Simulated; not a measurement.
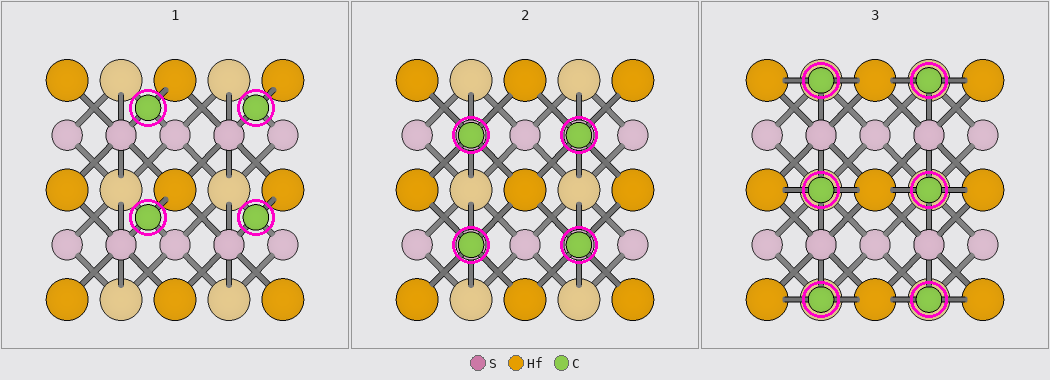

C on a HfS(100) slab cut from the P-6m2 phase, its upper half relaxed before the scan (4 atoms of substrate and one adsorbate in a 1 × 1 cell). 
- C is moved over the surface cell; relaxed at each place: the height of the adsorbate's atoms; substrate rigid; the origin of the map has the adsorbate above Hf4.
- Places are given modulo a cell vector. The map is drawn in real space over the plane of the surface.
- Grid: 8 × 8 points; 25 points were computed and 39 follow by symmetry.
- Energies: eV, counted from the lowest grid point.
- With one adsorbate in each 1 × 1 cell, its nearest image is 3.4 Å away, so neighbouring adsorbates interact.
- All numbers below come from DFT PBE, scalar-relativistic, plane waves, PAW. Settings: cutoff 420 eV, k-mesh 8×8×1, gaussian smearing 0.1 eV, no spin polarisation.

The numbered pictures are structures from this grid. Rings mark the moved atoms.

Which is the most stable, and how do the others follow?

Answer. 2, at a fourfold hollow over a second-layer S atom, (4/8, 4/8) of the cell vectors: 0.00 eV; 3, at a bridge site between two Hf atoms, over a third-layer Hf atom, (4/8, 0/8) of the cell vectors: 1.22 eV; 1, at (6/8, 6/8) of the cell vectors [nearest 1 Hf at 1.97 Å]: 1.94 eV.

The map, with the structures marked:

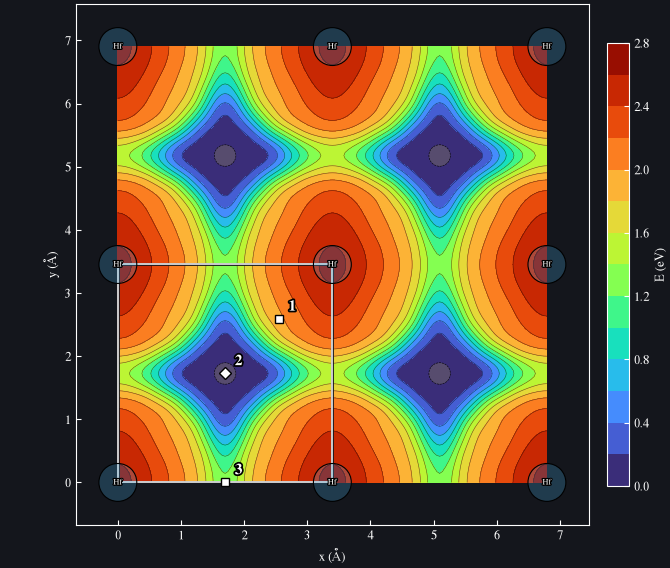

Drawn: filled contours, labelled circles for the atoms of the top layer and small ones for the second layer, the outline of one cell of the 2 × 2 shown. Between grid points the surface is interpolated.

PAW datasets: the set soft_1.

Timing: the run behind this (5 atoms in its input) took 13 min of wall time on 2 threads of Intel Xeon 6975P-C (Granite Rapids). The command was `dft run input.yaml --threads 2 --pin off --max-ram 6144MiB --backend cpu --events-out ev --progress --plain --runs-dir out`. The host was shared, and the program was a development build.
